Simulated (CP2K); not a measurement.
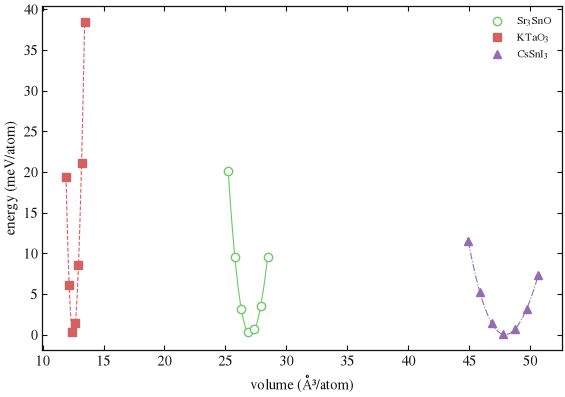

The plot gives the computed energy against volume, with one curve for each compound, for CsSnI₃, KTaO₃ and Sr₃SnO (all in space group Pm-3m (No. 221)).

Method: DFT in Gaussian orbitals with a plane-wave density, no spin polarisation; energies at scaled volumes of the given cell, shape and fractions fixed, counted from the fit's minimum, third-order Birch-Murnaghan fit (CP2K 2026.2). Level: PBEsol.

```
    setting                        value
occupations                  Fermi–Dirac
 potentials  GTH PBE with UZH TZVP basis
```

Settings that differ: Sr3SnO: density cutoff 8160 eV, k mesh 5×5×5, smearing width 0.05 eV; KTaO3: density cutoff 8160 eV, k mesh 7×7×7, smearing width 0.05 eV; CsSnI3: density cutoff 6120 eV, k mesh 5×5×5, smearing width 0.0259 eV.

Question: Order the curves by fitted equilibrium volume, smallest first.

Answer: KTaO₃ 12.519, Sr₃SnO 27.056, CsSnI₃ 47.963 Å³/atom.

Question: Order the curves by fitted bulk modulus, smallest first.

Answer: CsSnI₃ 17, Sr₃SnO 46, KTaO₃ 203 GPa.

Time and hardware: 3 timed runs behind this (PBEsol equation of state; inputs of 5 atoms) took 2.8 to 8.9 min of wall time each, on 2 threads of various Arm Neoverse and Intel Xeon processors. The hosts were shared with other jobs, which can slow a run.
